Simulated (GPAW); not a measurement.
# SiC (Moissanite) (P6_3mc) in GPAW: a series of runs

Aim: see how the results for SiC (Moissanite) move with the level of theory and the settings. Levels: r4SCAN, PBE. Tasks: relaxation of cell and atoms, single point.

Everything below comes from runs of GPAW 26.7.0. Logs are shortened: lines on timing, memory, paths and dates and some standing lists are left out, and cuts for length are marked. The log counts tension as positive stress, the text compression.

### Step 1. The crystal as given

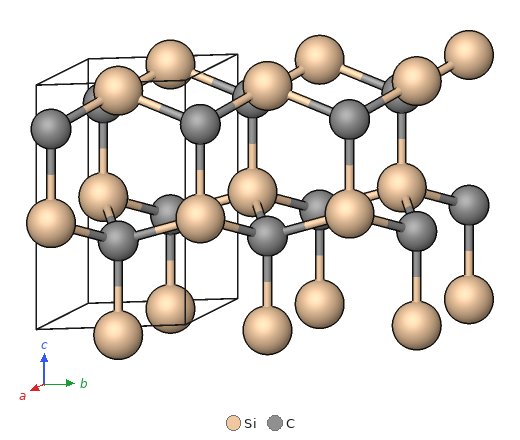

The structure, seen slightly off an axis (silicon light orange, carbon grey).

### Step 2. Relaxation of cell and atoms, r4SCAN

Contents of run.py:

```python
from ase.filters import FrechetCellFilter
from ase.io import read, write
from ase.optimize import BFGS
from gpaw import GPAW, PW

atoms = read('SiC.xyz')

calc = GPAW(mode=PW(800),
            xc='MGGA_X_R4SCAN+MGGA_C_R2SCAN',
            kpts={'size': (7, 7, 4), 'gamma': True},
            occupations={'name': 'fermi-dirac', 'width': 0.05},
            nbands=18,
            convergence={'density': 1e-06, 'energy': 1e-06, 'eigenstates': 1e-10},
            maxiter=150,
            txt='gpaw.txt')
atoms.calc = calc
opt = BFGS(FrechetCellFilter(atoms), trajectory='relax.traj', logfile='-')
done = opt.run(fmax=0.02, steps=100)
calc.write('gs.gpw')
write('result.traj', atoms)
print('Converged:', done)
print('Cell:', atoms.cell.cellpar().round(4))
print('Volume:', round(atoms.get_volume(), 4))
print(atoms.get_scaled_positions().round(5))
```

Contents of SiC.xyz:

```xyz
4
Lattice="3.0760000000 0.0000000000 0.0000000000 -1.5380000000 2.6638941420 0.0000000000 0.0000000000 0.0000000000 5.0480000000" Properties=species:S:1:pos:R:3 pbc="T T T"
Si     1.5380000002      0.8879647139      2.5240000000
Si    -0.0000000002      1.7759294281      0.0000000000
C      1.5380000002      0.8879647139      4.4674800000
C     -0.0000000002      1.7759294281      1.9434800000
```

Potentials or basis: GPAW PAW data sets (gpaw-data 1.2.1), pw.

The run is started by

```console
OMP_NUM_THREADS=1 python run.py
```

gpaw.txt:

```text
__  _  _
 | _ |_)|_||  |
 |__||  | ||/\| - 26.7.0

Input parameters:
  mode=PW(ecut=800.0),
  convergence={'density': 1e-06, 'energy': 1e-06, 'eigenstates': 1e-10},
  kpts=MonkhorstPack(size=(7, 7, 4), gamma=True),
  maxiter=150,
  nbands=18,
  occupations=Occupations(name='fermi-dirac', width=0.05),
  xc=XC(name='MGGA_X_R4SCAN+MGGA_C_R2SCAN')

Diagonalizing LCAO Hamiltonian
Converting LCAO to pw mode

           C

           Si
        C

        Si

Atoms  # Å, Bohr magnetons
|   | symbol |         x |        y |        z |    initial magnetic moments |
|---|--------|-----------|----------|----------|-----------------------------|
| 0 |     Si |  1.538000 | 0.887965 | 2.524000 | ( 0.0000,  0.0000,  0.0000) |
| 1 |     Si | -0.000000 | 1.775929 | 0.000000 | ( 0.0000,  0.0000,  0.0000) |
| 2 |      C |  1.538000 | 0.887965 | 4.467480 | ( 0.0000,  0.0000,  0.0000) |
| 3 |      C | -0.000000 | 1.775929 | 1.943480 | ( 0.0000,  0.0000,  0.0000) |

Unit cell  # Å
| periodic |         x |        y |        z |  lengths |     angles |
|----------|-----------|----------|----------|----------|------------|
|      yes |  3.076000 | 0.000000 | 0.000000 | 3.076000 |  90.000000 |
|      yes | -1.538000 | 2.663894 | 0.000000 | 3.076000 |  90.000000 |
|      yes |  0.000000 | 0.000000 | 5.048000 | 5.048000 | 120.000000 |

Number of symmetries: 6
Symmetry operations  # r_c * U_cc + t_c -> r_c
|   | kind |            matrix            |
|---|------|------------------------------|
| 0 |  σ   |  1, 1, 0,  0,-1, 0,  0, 0, 1 |
| 1 |  E   |  1, 0, 0,  0, 1, 0,  0, 0, 1 |
| 2 |  C3  |  0, 1, 0, -1,-1, 0,  0, 0, 1 |
| 3 |  σ   |  0,-1, 0, -1, 0, 0,  0, 0, 1 |
| 4 |  σ   | -1, 0, 0,  1, 1, 0,  0, 0, 1 |
| 5 |  C3  | -1,-1, 0,  1, 0, 0,  0, 0, 1 |

BZ-sampling:
  Number of BZ points: 196
  Number of IBZ points: 28
[... 169 lines left out ...]
|          4 |         6.772 |     2.000 |
|          5 |         8.139 |     2.000 |
[... 8 lines left out ...]
|         14 |        17.721 |     0.000 |
|         15 |        20.345 |     0.000 |
|        ... |               |           |
|         17 |        20.733 |     0.000 |

Gap: 2.960 eV
Transition (v -> c):
  (s=0, k=0, n=7, [0.00, 0.00, 0.00]) -> (s=0, k=22, n=8, [0.43, 0.29, 0.00])
Direct/indirect transitions are different
Direct gap: 4.640 eV
Transition at: (s=0, k=19, n=7, [0.43, 0.00, 0.00])

Stress tensor  # eV/Ang^3
|         x |         y |        z |
|-----------|-----------|----------|
| -0.017381 |  0.000000 | 0.000000 |
|  0.000000 | -0.017381 | 0.000000 |
|  0.000000 |  0.000000 | 0.009334 |

Forces  # eV/Ang
|        x |       y |        z |
|----------|---------|----------|
|  0.00000 | 0.00000 |  0.82347 |  # Si   0
| -0.00000 | 0.00000 |  0.82360 |  # Si   1
| -0.00000 | 0.00000 | -0.71428 |  # C    2
| -0.00000 | 0.00000 | -0.71392 |  # C    3

Interpolating wave functions to new cell

           C

           Si
        C
[... 451 lines left out ...]
|          4 |         6.837 |     2.000 |
|          5 |         8.151 |     2.000 |
[... 8 lines left out ...]
|         14 |        17.788 |     0.000 |
|         15 |        20.160 |     0.000 |
|        ... |               |           |
|         17 |        20.521 |     0.000 |

Gap: 2.931 eV
Transition (v -> c):
  (s=0, k=0, n=7, [0.00, 0.00, 0.00]) -> (s=0, k=22, n=8, [0.43, 0.29, 0.00])
Direct/indirect transitions are different
Direct gap: 4.494 eV
Transition at: (s=0, k=19, n=7, [0.43, 0.00, 0.00])

Stress tensor  # eV/Ang^3
|        x |         y |         z |
|----------|-----------|-----------|
| 0.000211 |  0.000000 |  0.000000 |
| 0.000000 |  0.000211 | -0.000000 |
| 0.000000 | -0.000000 | -0.009819 |

Forces  # eV/Ang
|        x |        y |        z |
|----------|----------|----------|
|  0.00000 |  0.00000 | -0.03079 |  # Si   0
| -0.00000 |  0.00000 | -0.03089 |  # Si   1
| -0.00000 |  0.00000 |  0.09499 |  # C    2
| -0.00000 | -0.00000 |  0.09520 |  # C    3

Interpolating wave functions to new cell

           C

           Si
        C
[... 943 lines left out ...]
|          4 |         6.810 |     2.000 |
|          5 |         8.108 |     2.000 |
[... 8 lines left out ...]
|         14 |        17.714 |     0.000 |
|         15 |        20.136 |     0.000 |
|        ... |               |           |
|         17 |        20.444 |     0.000 |

Gap: 2.947 eV
Transition (v -> c):
  (s=0, k=0, n=7, [0.00, 0.00, 0.00]) -> (s=0, k=22, n=8, [0.43, 0.29, 0.00])
Direct/indirect transitions are different
Direct gap: 4.522 eV
Transition at: (s=0, k=19, n=7, [0.43, 0.00, 0.00])

Stress tensor  # eV/Ang^3
|        x |         y |         z |
|----------|-----------|-----------|
| 0.000820 |  0.000000 |  0.000000 |
| 0.000000 |  0.000820 | -0.000000 |
| 0.000000 | -0.000000 |  0.004511 |

Forces  # eV/Ang
|        x |        y |       z |
|----------|----------|---------|
| -0.00000 |  0.00000 | 0.04175 |  # Si   0
| -0.00000 | -0.00000 | 0.04180 |  # Si   1
|  0.00000 |  0.00000 | 0.01027 |  # C    2
|  0.00000 |  0.00000 | 0.00997 |  # C    3

Interpolating wave functions to new cell

           C

           Si
        C
[... 449 lines left out ...]
|          4 |         6.816 |     2.000 |
|          5 |         8.085 |     2.000 |
[... 8 lines left out ...]
|         14 |        17.715 |     0.000 |
|         15 |        20.132 |     0.000 |
|        ... |               |           |
|         17 |        20.428 |     0.000 |

Gap: 2.931 eV
Transition (v -> c):
  (s=0, k=0, n=7, [0.00, 0.00, 0.00]) -> (s=0, k=22, n=8, [0.43, 0.29, 0.00])
Direct/indirect transitions are different
Direct gap: 4.520 eV
Transition at: (s=0, k=19, n=7, [0.43, 0.00, 0.00])

Stress tensor  # eV/Ang^3
|         x |        y |         z |
|-----------|----------|-----------|
|  0.000906 | 0.000000 | -0.000000 |
|  0.000000 | 0.000906 |  0.000000 |
| -0.000000 | 0.000000 |  0.004880 |

Forces  # eV/Ang
|        x |        y |        z |
|----------|----------|----------|
| -0.00000 |  0.00000 | -0.01173 |  # Si   0
|  0.00000 |  0.00000 | -0.01176 |  # Si   1
| -0.00000 | -0.00000 |  0.04475 |  # C    2
|  0.00000 |  0.00000 |  0.04473 |  # C    3

Interpolating wave functions to new cell

           C

           Si
        C
[... 203 lines left out ...]
|          4 |         6.824 |     2.000 |
|          5 |         8.084 |     2.000 |
[... 8 lines left out ...]
|         14 |        17.728 |     0.000 |
|         15 |        20.144 |     0.000 |
|        ... |               |           |
|         17 |        20.437 |     0.000 |

Gap: 2.930 eV
Transition (v -> c):
  (s=0, k=0, n=7, [0.00, 0.00, 0.00]) -> (s=0, k=22, n=8, [0.43, 0.29, 0.00])
Direct/indirect transitions are different
Direct gap: 4.518 eV
Transition at: (s=0, k=19, n=7, [0.43, 0.00, 0.00])

Stress tensor  # eV/Ang^3
|         x |         y |        z |
|-----------|-----------|----------|
| -0.000004 |  0.000000 | 0.000000 |
|  0.000000 | -0.000004 | 0.000000 |
|  0.000000 |  0.000000 | 0.003295 |

Forces  # eV/Ang
|        x |        y |        z |
|----------|----------|----------|
|  0.00000 |  0.00000 | -0.03819 |  # Si   0
| -0.00000 |  0.00000 | -0.03830 |  # Si   1
|  0.00000 | -0.00000 |  0.05514 |  # C    2
| -0.00000 | -0.00000 |  0.05537 |  # C    3

Interpolating wave functions to new cell

           C

           Si
        C
[... 710 lines left out ...]
Gap: 2.966 eV
Transition (v -> c):
  (s=0, k=0, n=7, [0.00, 0.00, 0.00]) -> (s=0, k=22, n=8, [0.43, 0.29, 0.00])
Direct/indirect transitions are different
Direct gap: 4.519 eV
Transition at: (s=0, k=19, n=7, [0.43, 0.00, 0.00])

Stress tensor  # eV/Ang^3
|         x |         y |         z |
|-----------|-----------|-----------|
| -0.002159 | -0.000000 |  0.000000 |
| -0.000000 | -0.002159 | -0.000000 |
|  0.000000 | -0.000000 |  0.000066 |

Forces  # eV/Ang
|       x |       y |        z |
|---------|---------|----------|
| 0.00000 | 0.00000 | -0.00139 |  # Si   0
| 0.00000 | 0.00000 | -0.00146 |  # Si   1
| 0.00000 | 0.00000 |  0.00127 |  # C    2
| 0.00000 | 0.00000 |  0.00140 |  # C    3

Interpolating wave functions to new cell

           C

           Si
        C

        Si

Atoms  # Å, Bohr magnetons
|   | symbol |         x |        y |        z |    initial magnetic moments |
|---|--------|-----------|----------|----------|-----------------------------|
| 0 |     Si |  1.540318 | 0.889303 | 2.577024 | ( 0.0000,  0.0000,  0.0000) |
| 1 |     Si | -0.000000 | 1.778606 | 0.047985 | ( 0.0000,  0.0000,  0.0000) |
| 2 |      C |  1.540318 | 0.889303 | 4.479963 | ( 0.0000,  0.0000,  0.0000) |
| 3 |      C | -0.000000 | 1.778606 | 1.950938 | ( 0.0000,  0.0000,  0.0000) |
[... 216 lines left out ...]
Stress tensor  # eV/Ang^3
|         x |         y |         z |
|-----------|-----------|-----------|
| -0.001541 | -0.000000 |  0.000000 |
| -0.000000 | -0.001541 | -0.000000 |
|  0.000000 | -0.000000 |  0.000240 |

Forces  # eV/Ang
|        x |        y |        z |
|----------|----------|----------|
| -0.00000 |  0.00000 |  0.00843 |  # Si   0
|  0.00000 |  0.00000 |  0.00850 |  # Si   1
|  0.00000 | -0.00000 | -0.00577 |  # C    2
|  0.00000 |  0.00000 | -0.00583 |  # C    3

# Writing to gs.gpw (mode='')
```

Run time: 14 min. Hardware: 1 thread of Intel Xeon 6975P-C (Granite Rapids), shared host; peak memory 0.75 GiB.

What came out:

```
Free energy                            : -38.7832 eV
Relaxed volume                         : 10.39 Å³/atom
Relaxed cell                           : a = 3.081 Å, b = 3.081 Å, c = 5.058 Å, α = 90.00°, β = 90.00°, γ = 120.00°
Space group after relaxing (to 0.05 Å) : P6_3mc (No. 186)
Energy gained by relaxing              : 10.3 meV/atom
Ionic steps                            : 14
Pressure after relaxing                : 0.2 GPa
Largest force after relaxing           : 0.008 eV/Å
Band gap on the k mesh                 : 2.97 eV, indirect (least direct gap 4.52 eV)
```

Forces on the atoms (eV/Å):
```
Si   0.000  0.000  0.008
Si   0.000  0.000  0.008
C    0.000  0.000 -0.006
C    0.000  0.000 -0.006
```

The path:
| step | energy change (eV) | largest force (eV/Å) | pressure (GPa) | volume (Å³) |
| --- | --- | --- | --- | --- |
| 1 | 0.0000 | 0.8236 | 1.36 | 41.36 |
| 2 | -0.0275 | 0.4712 | 0.92 | 41.40 |
| 3 | -0.0388 | 0.0952 | 0.50 | 41.46 |
| 4 | -0.0392 | 0.0334 | 0.45 | 41.47 |
| 5 | -0.0394 | 0.0481 | 0.35 | 41.49 |
| 6 | -0.0402 | 0.0612 | -0.14 | 41.59 |
| 7 | -0.0404 | 0.0418 | -0.33 | 41.63 |
| 8 | -0.0406 | 0.0284 | -0.40 | 41.64 |
| 9 | -0.0407 | 0.0447 | -0.36 | 41.64 |
| 10 | -0.0410 | 0.0554 | -0.18 | 41.62 |
| 11 | -0.0412 | 0.0441 | 0.09 | 41.58 |
| 12 | -0.0413 | 0.0183 | 0.25 | 41.55 |
| 13 | -0.0413 | 0.0015 | 0.23 | 41.56 |
| 14 | -0.0414 | 0.0085 | 0.15 | 41.57 |

Final structure:
```cif
data_structure
_symmetry_space_group_name_H-M 'P 1'
_symmetry_Int_Tables_number 1
_cell_length_a 3.0806
_cell_length_b 3.0806
_cell_length_c 5.0581
_cell_angle_alpha 90.000
_cell_angle_beta 90.000
_cell_angle_gamma 120.000
_cell_volume 41.57
loop_
_atom_site_label
_atom_site_type_symbol
_atom_site_fract_x
_atom_site_fract_y
_atom_site_fract_z
_atom_site_occupancy
Si1 Si 0.66667 0.33333 0.50949 1
Si2 Si 0.33333 0.66667 0.00949 1
C1 C 0.66667 0.33333 0.88571 1
C2 C 0.33333 0.66667 0.38571 1
```

Levels at points of the mesh, in eV from the valence-band top:
```
           k point  band 6  band 7  band 8  band 9  band 10  band 11
(0.00, 0.00, 0.00)   -0.10    0.00    0.00    5.32     6.68     7.12
(0.00, 0.00, 0.50)   -0.76   -0.76   -0.76    6.43     6.43     7.84
```

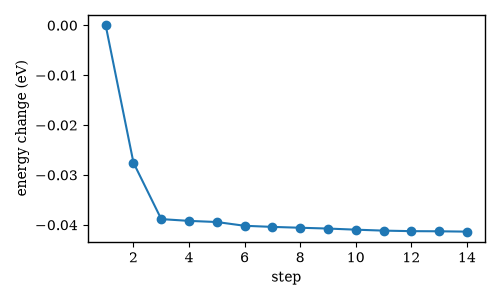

Energy along the run.

Caveat: later steps reuse the first step's grids; the PAW data sets were made with another functional, which shifts forces and pressure a little; an odd mesh through Γ misses points on the zone boundary, where band edges often lie. Zero-point motion and thermal expansion aren't in these numbers.

### Step 3. Single point, PBE

Contents of run.py:

```python
from ase.dft.bandgap import bandgap
from ase.io import read, write
from ase.units import GPa
from gpaw import GPAW, PW

atoms = read('POSCAR')

calc = GPAW(mode=PW(600),
            xc='PBE',
            kpts={'size': (8, 8, 4), 'gamma': True},
            occupations={'name': 'fermi-dirac', 'width': 0.05},
            nbands=18,
            maxiter=120,
            txt='gpaw.txt')
atoms.calc = calc
energy = atoms.get_potential_energy()
forces = atoms.get_forces()
stress = atoms.get_stress()
calc.write('gs.gpw')
write('result.traj', atoms)
print(f'Energy: {energy:.6f} eV')
print('Forces (eV/A):')
print(forces.round(4))
print('Stress (GPa):', (stress / GPa).round(3))
print('Fermi level:', round(calc.get_fermi_level(), 4), 'eV')
print(f'Gap: {bandgap(calc)[0]:.4f} eV, direct: {bandgap(calc, direct=True)[0]:.4f} eV')
```

Contents of POSCAR:

```
SiC
1.0
    3.0760000000      0.0000000000      0.0000000000
   -1.5380000000      2.6638941420      0.0000000000
    0.0000000000      0.0000000000      5.0480000000
Si C
2 2
Direct
    0.6666666667      0.3333333333      0.5000000000
    0.3333333333      0.6666666667      0.0000000000
    0.6666666667      0.3333333333      0.8850000000
    0.3333333333      0.6666666667      0.3850000000
```

Potentials or basis: GPAW PAW data sets (gpaw-data 1.2.1), pw.

The run is started by

```console
OMP_NUM_THREADS=1 python run.py
```

It took 14 s on 1 thread of Intel Xeon at 2.60GHz (Ice Lake), shared host; peak memory 0.16 GiB.

The run converged. Its results:

```yaml
Free_energy: -29.8920 eV
Pressure: 5.2 GPa
Largest_force: 0.770 eV/Å
Band_gap_on_the_k_mesh: 2.57 eV, indirect (least direct gap 4.07 eV)
```

Forces in eV/Å, atoms in the order of the input:
```
Si   0.000  0.000  0.767
Si   0.000  0.000  0.770
C    0.000  0.000 -0.768
C    0.000  0.000 -0.770
```

Stress tensor (GPa, compression positive):
```
6.89 0.00 0.00
0.00 6.89 0.00
0.00 0.00 1.75
```

Levels at points of the mesh, in eV from the valence-band top:
| k point | band 6 | band 7 | band 8 | band 9 | band 10 | band 11 |
| --- | --- | --- | --- | --- | --- | --- |
| (0.00, 0.00, 0.00) | -0.28 | -0.28 | 0.00 | 4.62 | 6.05 | 6.49 |
| (0.00, 0.00, 0.50) | -0.97 | -0.97 | -0.97 | 5.71 | 5.71 | 7.16 |
| (0.50, 0.50, 0.00) | -3.55 | -3.27 | -1.49 | 2.58 | 4.19 | 6.75 |
| (0.50, 0.50, 0.50) | -2.69 | -2.34 | -2.34 | 3.16 | 3.16 | 4.99 |

Caveat: the cutoff is short for stress and forces, so pressures can be off by a GPa or more. A hybrid or GW would open this gap; PBE tends to underestimate it.
